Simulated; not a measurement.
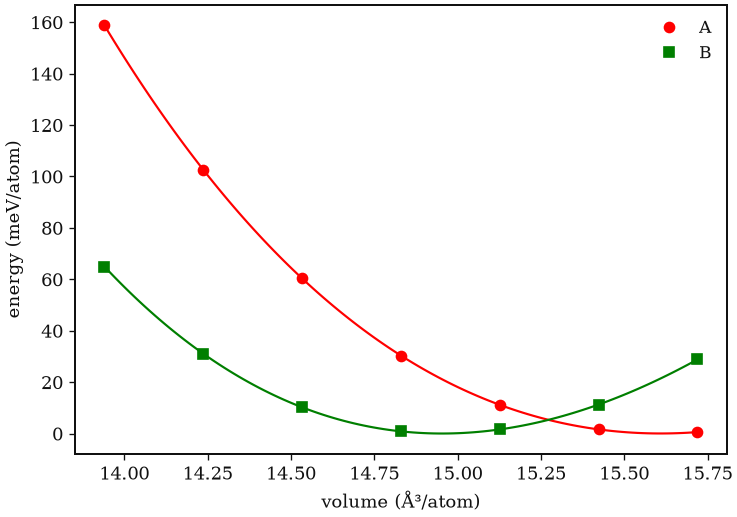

The figure compares two calculations of the energy against volume, each curve from its own zero. The first is for AgPt₃, space group Pm-3m (No. 221).

The cell holds 4 atoms.

Method: plane-wave DFT, no spin polarisation; energies at scaled volumes of the given cell, shape and fractions fixed, counted from the fit's minimum, third-order Birch-Murnaghan fit. Level: LDA.

k mesh 7×7×7; occupations Fermi–Dirac; smearing width 0.05 eV; potentials built-in PAW; wave cutoff 420 eV; density cutoff 1680 eV.

In the second, the level changes from LDA to r2SCAN. The second calculation uses wave cutoff 500.0 eV.

Which of A and B is the second calculation, and what did the change do?

Answer. A. The equilibrium volume rises from 14.95 to 15.61 Å³/atom (+4.4 %) and the bulk modulus falls from 261 to 224 GPa (−14 %).

For both, limits of the calculation: spin-orbit coupling left out, heavy elements.

V0 and the bulk modulus come from third-order Birch–Murnaghan fits.

Wall-clock times with 4 atoms in the input: LDA single point (7 runs), 1.5 to 2.4 s each; r2SCAN single point (7 runs), 4 to 5.4 s each; LDA equation of state, 13 s; r2SCAN equation of state, 32 s. They ran on 2 threads of Arm Neoverse V1. This isn't a like-for-like benchmark. The hosts were shared with other jobs. The program was a development build.
